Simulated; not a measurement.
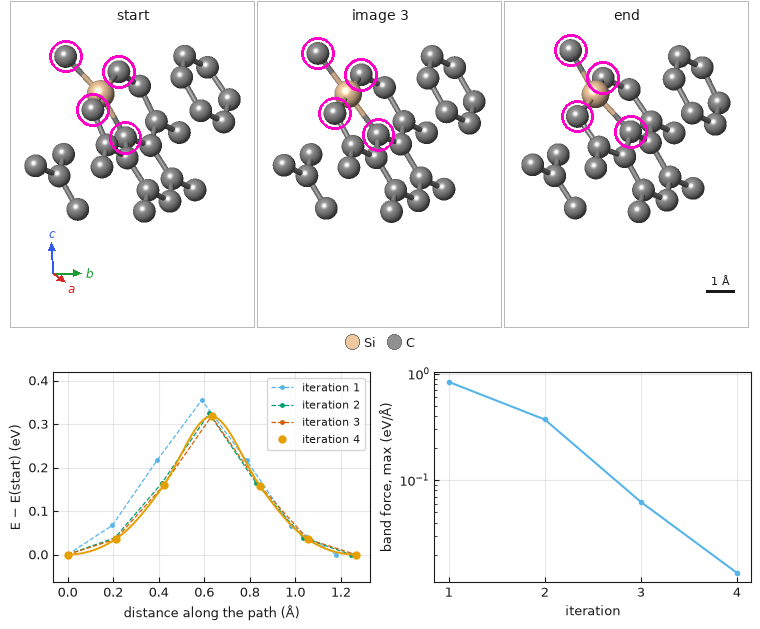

A search for the minimum-energy path of a defect cell of composition SiC₃₀ (31 atoms in the cell) by the nudged elastic band. Images are numbered from 0 (start) to 6 (end). The plot follows the band through its iterations. The picture is a ball-and-stick view of the atoms within 3.8 Å of the middle of the path, seen slightly off an axis. The atoms that move most are ringed. Bonds to atoms that aren't drawn are left out.

Method: DFT PBE+D3(BJ), scalar-relativistic, plane waves, PAW. Set-up: plane-wave cutoff 420 eV; k-point mesh 2 × 2 × 2; Gaussian smearing 0.02 eV; 5 movable images; climbing image.

> Judge this run.

The run is converged, with reservations. The band converged in 4 iterations. The largest component of the band force went from 0.84 to 0.013 eV/Å. The climbing image converged on the top of the path. Its curvatures weren't checked. The first iteration put the highest image at 0.35 eV. The two ends have the same energy, and the highest point, image 3, lies 0.32 eV above the start.

Limits of the set-up: the periodic images lie only 6.6 Å apart, so the values are limited by the cell's size.

The run took 51 s on 4 threads of Intel(R) Xeon(R) 6975P-C (Granite Rapids), on a shared host, peak memory 1.4 GiB.
